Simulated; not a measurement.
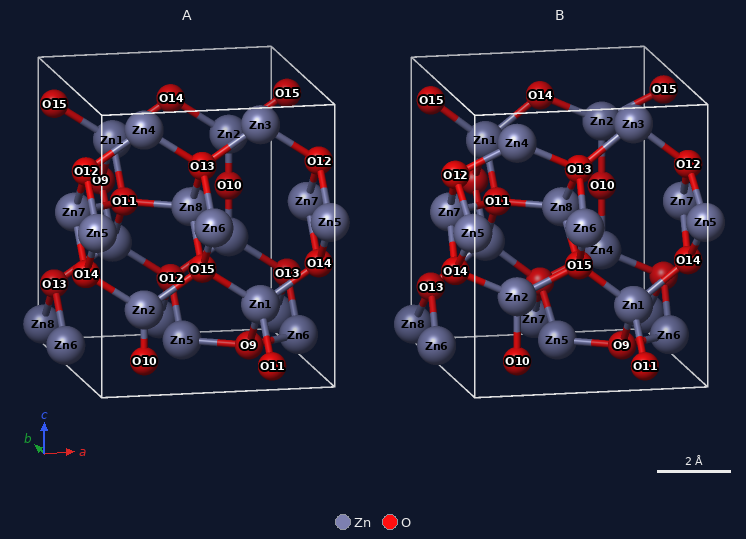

Two geometries of a defect cell of composition Zn₈O₇ (cell charge +2) (started half-way along a vacancy jump, in the symmetry of that start), drawn at one scale. One is the start of a relaxation, the other its converged end. The picture is a ball-and-stick view of the conventional cell (2 times the calculation's cell) (origin shifted), seen slightly off an axis. Lengths and directions refer to the drawn axes.

All numbers below come from DFT PBE, scalar-relativistic, plane waves, PAW. (plane-wave cutoff 420 eV; k-point mesh 4 × 4 × 4; occupations gaussian; smearing width 0.05 eV; no spin polarisation; atoms relaxed in a fixed cell; force threshold 0.02 eV/Å; at most 60 steps)

Which one is relaxed?

Structure B is the relaxed one. The largest moves, 0.37 Å, are those of Zn2 and Zn4. Zn2 goes along +c. Largest moves by element: Zn 0.37 Å, O 0.14 Å. The cell doesn't change. Near-neighbour distances that change, for instance: Zn2–O10 1.441 → 1.810 Å, Zn5–O9 1.966 → 1.915 Å, Zn5–O12 2.037 → 1.989 Å, Zn2–O14 1.966 → 1.919 Å. Among the angles between lasting bonds that change: O12–Zn4–O13 113.0° → 130.3°, Zn4–O12–Zn5 113.0° → 102.1°, O12–Zn3–O13 113.0° → 104.1°. After 4 accepted moves (5 points after the start) the energy has fallen by 5.525 eV per cell of the calculation. Largest force component: 14 eV/Å at the start, 0.0065 eV/Å at the end. 1 step only repeated the SCF at the same geometry.

Limits of the set-up: the periodic images lie only 6.5 Å apart, so the values are limited by the cell's size; the cell is charged, on a uniform background, and energies carry no finite-size correction.

Time and hardware: the PBE relaxation behind this (15 atoms in its input) took 24 s (wall time) on 4 threads (processor not recorded). Command: `dft run input.yaml --threads 4 --pin off --max-ram 9216MiB --backend cpu --events-out ev --progress --plain --runs-dir out`. The program was a development build.
